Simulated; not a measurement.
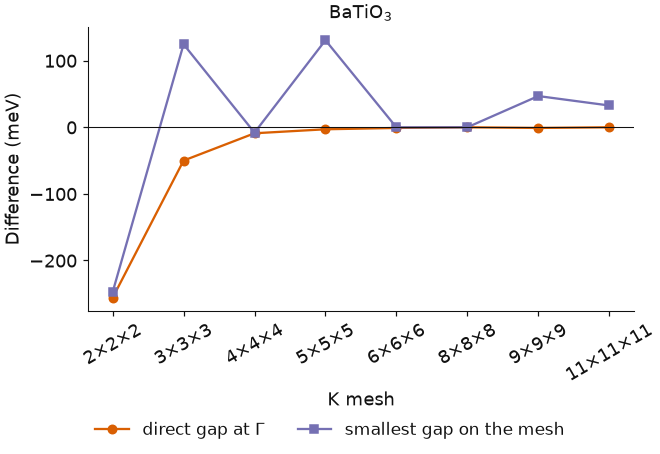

Gaps of BaTiO₃, space group Amm2 (No. 38), 5 atoms in the primitive cell (a = 3.99 Å, b = 4.02 Å, c = 4.02 Å, α = 89.83°, β = 90.00°, γ = 90.00°) as the k mesh is raised, all else fixed. The plot shows differences from the last run, and for the smallest gap from the finest mesh that holds both band edges. The cell is at −4 GPa in PBEsol. Method: PBEsol, PseudoDojo stringent (PBEsol files), no spin polarisation, no spin-orbit coupling, 1252 eV cutoff, Gaussian smearing of 0.1 eV.

### How well are these gaps converged with the k mesh?

The direct gap at Γ starts −256 meV from the last run and stays within 10 meV of it from 4×4×4 on. The smallest gap needs the band edges (T and Γ) on the mesh. The meshes that have them give 1.634 eV (2×2×2), 1.874 eV (4×4×4), 1.882 eV (6×6×6) and 1.882 eV (8×8×8), the last being the best value; the others give 2.006 eV (3×3×3), 2.013 eV (5×5×5), 1.929 eV (9×9×9) and 1.914 eV (11×11×11).

```csv
k mesh,direct gap at Γ (eV),smallest gap on the mesh (eV)
2×2×2,1.800,1.634
3×3×3,2.006,2.006
4×4×4,2.047,1.874
5×5×5,2.053,2.013
6×6×6,2.055,1.882
8×8×8,2.056,1.882
9×9×9,2.055,1.929
11×11×11,2.056,1.914
```

LDA, GGA and most meta-GGA functionals understate gaps.

Run times: 8 timed runs behind this took 1.7 to 97 s of wall time each (median 18 s), on 2 threads of Arm Neoverse V2. Launch command: `dft run input.yaml --threads 2 --pin off --max-ram 5632MiB --backend cpu --events-out ev --progress --plain --runs-dir out`. The hosts were shared, so the times are rough. The program was a development build.
